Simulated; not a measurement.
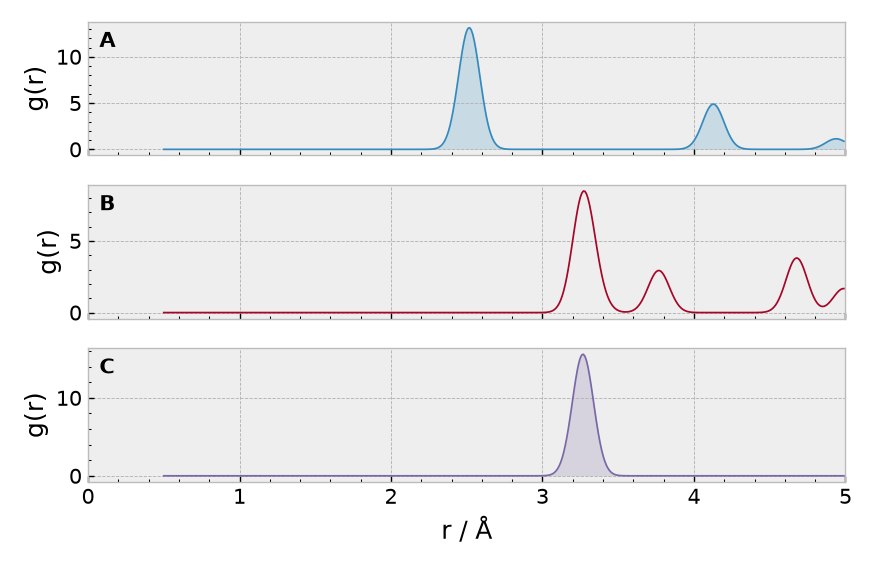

Partial pair correlation functions g(r) computed from the static structure of WSe₂, each distance broadened by a Gaussian of σ = 0.07 Å. Structure used: the geometry relaxed with the program, DFT PBEsol, scalar-relativistic, plane waves, PAW.

Space group P6_3/mmc (No. 194). a = 3.271 Å, b = 3.271 Å, c = 13.224 Å, α = 90.00°, β = 90.00°, γ = 120.00°
```json
{"atom": "W", "site": "2c", "symmetry": "-6m2", "x": "0.6667", "y": "0.3333", "z": "0.7500"}
{"atom": "Se", "site": "4f", "symmetry": "3m.", "x": "0.3333", "y": "0.6667", "z": "0.8766"}
```

Which pair of elements belongs to which panel?

Answer. panel A is W–Se (first distance 2.52 Å); panel B is Se–Se (first distance 3.27 Å); panel C is W–W (first distance 3.27 Å).

Give the first two coordination shells of each pair (distances closer than 0.12 Å counted as one shell; neighbours averaged over all atoms of the first element).

Answer.
| pair | first shell (Å) | neighbours in it | second shell (Å) | neighbours in the second |
| --- | --- | --- | --- | --- |
| W–Se | 2.52 | 6 Se per W | 4.13 | 6 |
| Se–Se | 3.27–3.35 | 7 Se per Se | 3.77 | 3 |
| W–W | 3.27 | 6 W per W | beyond the range | – |

Time and hardware: a run of the PBEsol cell relaxation behind this (6 atoms in its input) needed 1.8 min on one thread of Arm Neoverse V1, with a peak memory of 0.51 GiB. Launch command: `dft run input.yaml --threads 1 --pin off --max-ram 2560MiB --backend cpu --events-out ev --progress --plain --runs-dir out`. The host was shared, and the program was a development build.
